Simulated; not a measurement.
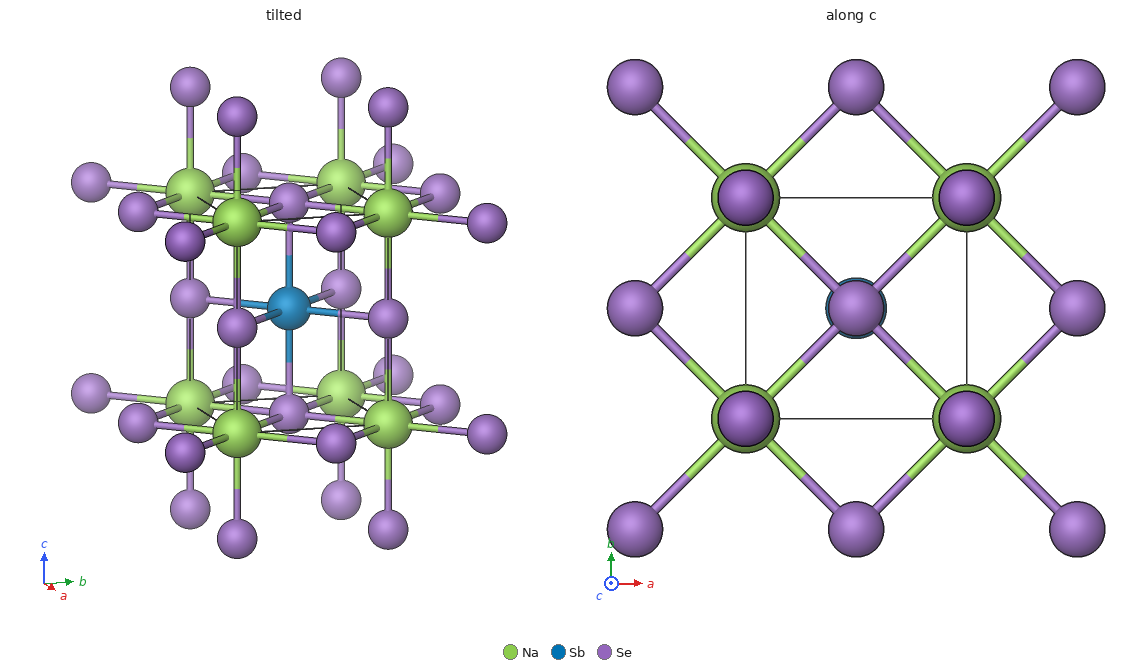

The figure gives a ball-and-stick picture of the atoms, viewed slightly off an axis and along the c axis. Lines trace the edges of the conventional unit cell. Some neighbours outside the box are added. Cell: a = 4.15 Å, b = 4.15 Å, c = 5.65 Å, α = 90.00°, β = 90.00°, γ = 90.00°.

Origin of the cell: a structure listed in the Materials Project. Earlier steps of the study may have refined or changed the cell and positions. The program was used for an electronic-structure calculation on it.

**Describe the arrangement of the atoms.**

Chemical formula NaSbSe₂. The atoms follow space group P4/mmm (No. 123); the Bravais lattice is primitive tetragonal. One cell contains 1 Na, 1 Sb, 2 Se, 4 atoms in all. Each Na atom is coordinated by six Se in an octahedral arrangement at about 2.8 to 2.9 Å. About every Sb there are six Se in an octahedral arrangement at about 2.8 to 2.9 Å. Se takes two kinds of site: 1b with four Sb and two Na in an octahedral arrangement (about 2.9 Å to Sb, 2.8 Å to Na); 1c with four Na and two Sb in an octahedral arrangement (about 2.9 Å to Na, 2.8 Å to Sb). The bonds build a three-dimensional framework.

Computational set-up: DFT r2SCAN, scalar-relativistic, plane waves, PAW, E_cut = 500 eV, a 10×10×8 k-point grid, Gaussian smearing of 0.1 eV, no spin polarisation.

**What is the band gap, if any?**

No gap: in this calculation bands cross the Fermi level.

**What charge does Bader's analysis assign to each element?**

Na +0.84 e; Sb +0.95 e; Se -0.99 to -0.80 e.

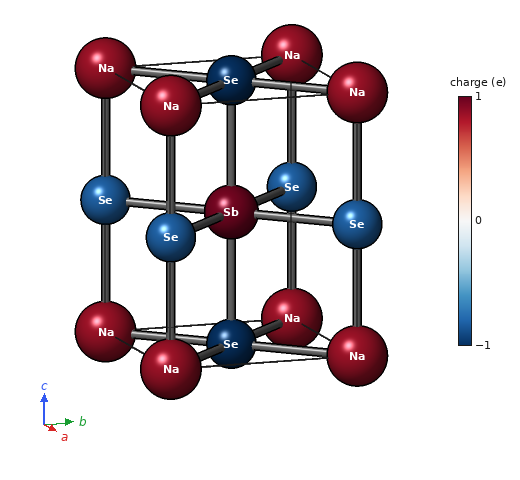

The atoms coloured by those charges. The run's cell of 4 atoms is drawn.

**Does the calculation find this structure at rest?**

Yes. All forces vanish to within 0.01 eV/Å. The pressure is 0.0 GPa, close to zero.

Cost: the r2SCAN single point behind this (4 atoms in its input) needed 2.5 min on one thread of Arm Neoverse V2. Command: `dft run input.yaml --threads 1 --pin off --max-ram 2560MiB --backend cpu --events-out ev --progress --plain --runs-dir out`. The host was shared with other jobs. The program was a development build.
